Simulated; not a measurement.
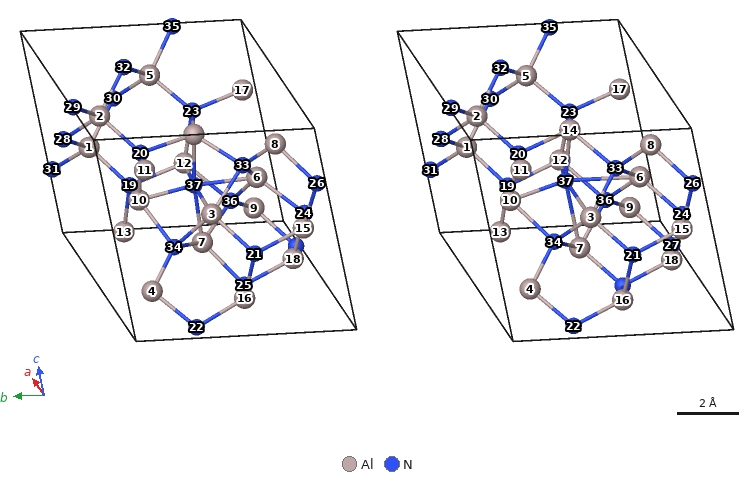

Two geometries of a defect cell of composition Al₁₈N₁₉ (cell charge −3), drawn at one scale. One is the start of a relaxation, the other its converged end. Style: ball-and-stick. Shown: the cell of the calculation (origin shifted), from a free direction.

Level of theory: DFT PBE, scalar-relativistic, plane waves, PAW. Settings: plane-wave cutoff 420 eV; k-point mesh 2 × 2 × 2; occupations gaussian; smearing width 0.02 eV; mesh shifted by (0.5, 0.5, 0.5); no spin polarisation; atoms relaxed in a fixed cell; force threshold 0.03 eV/Å; at most 40 steps.

Which of the two is the end point?

Answer. The left one is the relaxed one. N37 moves most: 0.25 Å along [−1 −1 −1]. By element the largest moves are N 0.25 Å, Al 0.24 Å. The cell stays as it was. Near-neighbour distances that change, for instance: Al3–N37 2.525 → 2.114 Å, Al6–N37 2.484 → 2.114 Å, Al7–N37 2.465 → 2.114 Å, Al10–N24 1.887 → 2.064 Å. Among the angles between lasting bonds that change: N33–Al3–N34 114.0° → 137.3°, N34–Al7–N36 115.3° → 137.3°, N33–Al6–N36 115.7° → 137.3°. After 4 geometry steps the energy has fallen by 4.176 eV per cell of the calculation. Largest force component: 3.8 eV/Å at the start, 0.014 eV/Å at the end. Cost: 28 s on 8 threads of Arm Neoverse V1, with other jobs on the host, peak memory 1.1 GiB.

Limits of the set-up: the periodic images lie only 7.4 Å apart, so the values are limited by the cell's size; the cell is charged, on a uniform background, and energies carry no finite-size correction.
